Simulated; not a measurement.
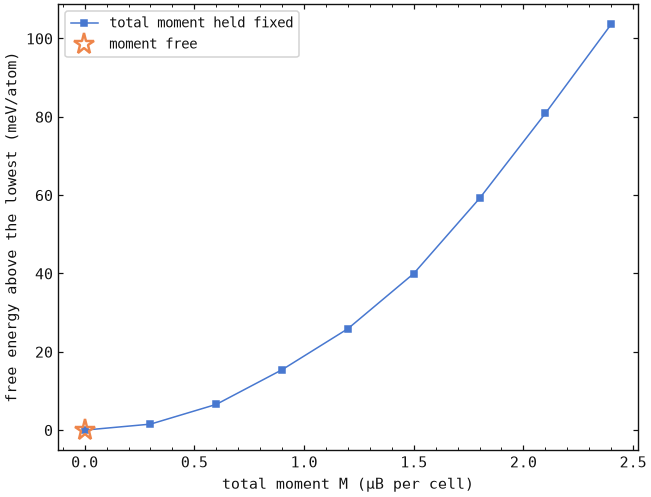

Fixed-spin-moment scan.
NiS (P6_3/mmc, 4 atoms in the cell); DFT, PBE, PAW, plane waves, scalar-relativistic; cutoff 420 eV, 7×7×4 k-mesh, Gaussian smearing of 0.05 eV, collinear spins.

**Which total moment is preferred in this cell?**

Among the held moments the energy is lowest at M = 0 μB. The best free run ends at M = 0.0 μB, at or below every held value. Antiparallel orders weren't tried, and these are the states found from these starts; lower ones may exist.

Cost: 11 timed runs behind this (inputs of 4 atoms) took 0.51 to 1.9 s of wall time each (median 0.82 s), on 2 threads (processor not recorded). The program was a development build.
